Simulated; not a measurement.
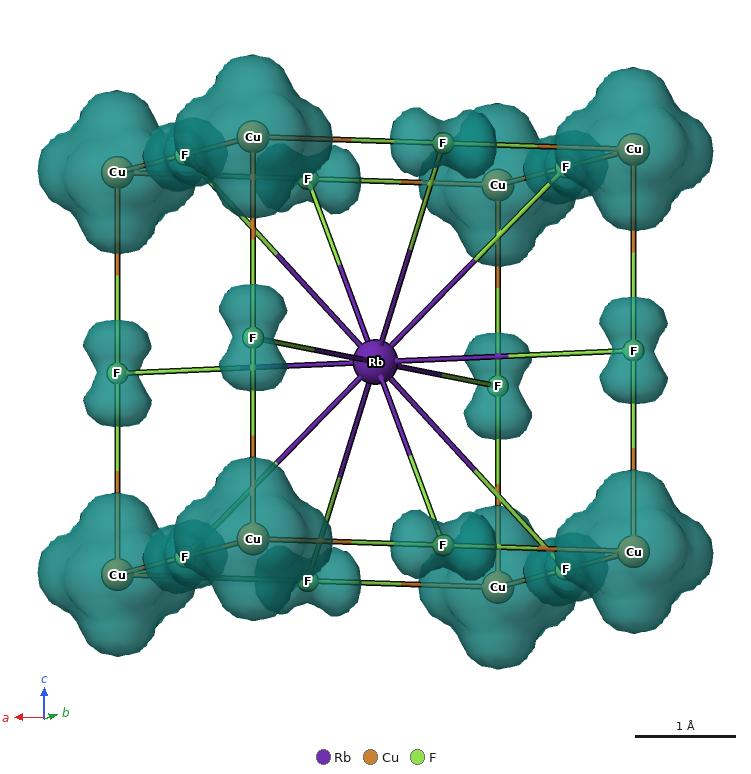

RbCuF3. Isosurfaces of the magnetisation density (up minus down) at +0.05 (teal) and −0.05 e/Å³ (pink), seen at an oblique angle. Sticks mark near contacts.

Space group Pm-3m; a structure from a database of computed crystals, not necessarily the ambient phase; computed pressure about 4 GPa in this cell; spin-polarised.

The calculation used DFT PBE, scalar-relativistic, plane waves, PAW.

**Which atoms carry the moments, and with what signs?**

The spin density sits on Cu: +0.4 μB in one cell of 5 atoms, with smaller moments on other sites: F (up to +0.05 μB): parallel moments, as they must be, since the calculation's own cell holds one magnetic site. The cell of the calculation (5 atoms) carries 0.5 μB of net spin moment. Only one sign reaches the isovalue.

Cost: the PBE single point behind this (5 atoms in its input) took 28 s of wall time on one thread of AMD EPYC 7B13 (Zen 3), with a peak memory of 0.5 GiB. The host was shared, and the program was a development build.
